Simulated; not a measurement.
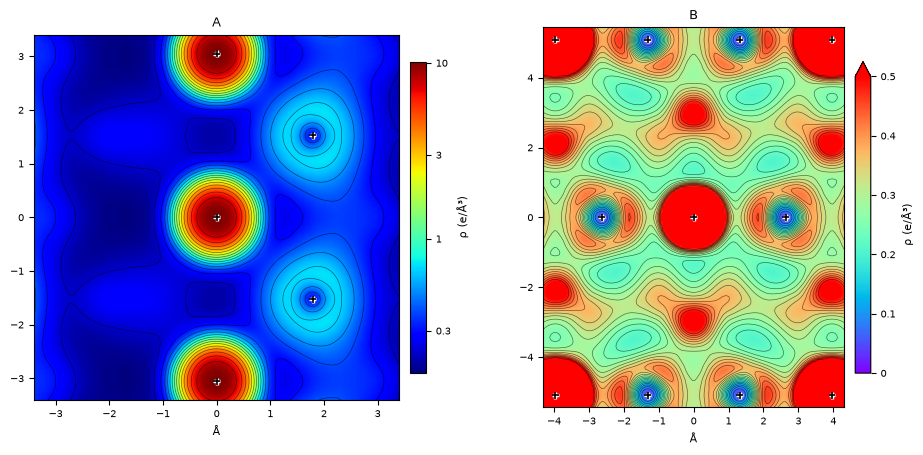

The valence electron density of 2 systems, each on a plane through atoms (crosses mark nuclei in the plane).

These are results of DFT PBEsol, scalar-relativistic, plane waves, PAW, not measurements.

System 1: TiSi$_{8}$Mo$_{3}$, the (101̄) plane of the conventional cell. Space group Cmmm; a structure taken from a database or generated by program, which may or may not match a known phase; computed pressure about −5 GPa in this cell; computed without spin polarisation.

```
Ti Si Mo
1.0
     4.56666    0.00000    0.00000
     0.00000    7.92847    0.00000
     0.00000    0.00000    9.10010
Ti Si Mo
2 16 6
Direct
  0.00000 0.00000 0.00000
  0.50000 0.50000 0.00000
  0.00000 0.33234 0.00000
  0.50000 0.83234 0.00000
  0.00000 0.83474 0.75037
  0.50000 0.33474 0.75037
  0.00000 0.33384 0.50000
  0.50000 0.83384 0.50000
  0.00000 0.83474 0.24963
  0.50000 0.33474 0.24963
  0.00000 0.66766 0.00000
  0.50000 0.16766 0.00000
  0.00000 0.16526 0.75037
  0.50000 0.66526 0.75037
  0.00000 0.66616 0.50000
  0.50000 0.16616 0.50000
  0.00000 0.16526 0.24963
  0.50000 0.66526 0.24963
  0.00000 0.50000 0.74941
  0.50000 0.00000 0.74941
  0.00000 0.00000 0.50000
  0.50000 0.50000 0.50000
  0.00000 0.50000 0.25059
  0.50000 0.00000 0.25059
```

System 2: TiB, the (001) plane of the conventional cell. Space group Pnma; a structure taken from a database or generated by program, which may or may not match a known phase; computed pressure about −5 GPa in this cell; computed without spin polarisation.

### Match each panel to its system.

Panel A is system 2, TiB: the plane holds Ti and B. Ti–B (2.35 Å): ρ at the midpoint is about 0.35 e/Å³. Panel B is system 1, TiSi$_{8}$Mo$_{3}$: the plane holds Ti, Si and Mo. Ti–Si (2.63 Å): ρ is about 0.32 e/Å³ halfway.

Of two timed runs behind this (PBEsol single point; inputs of 8 to 12 atoms), the shorter needed 5.6 min of wall time and the longer 7.8 min, on one thread of Intel Xeon at 2.5 GHz (Skylake/Cascade Lake). Launch command: `dft run input.yaml --threads 1 --pin off --max-ram 2560MiB --backend cpu --events-out ev --progress --plain --runs-dir out`. The hosts were shared, so the times are rough. The program was a development build.
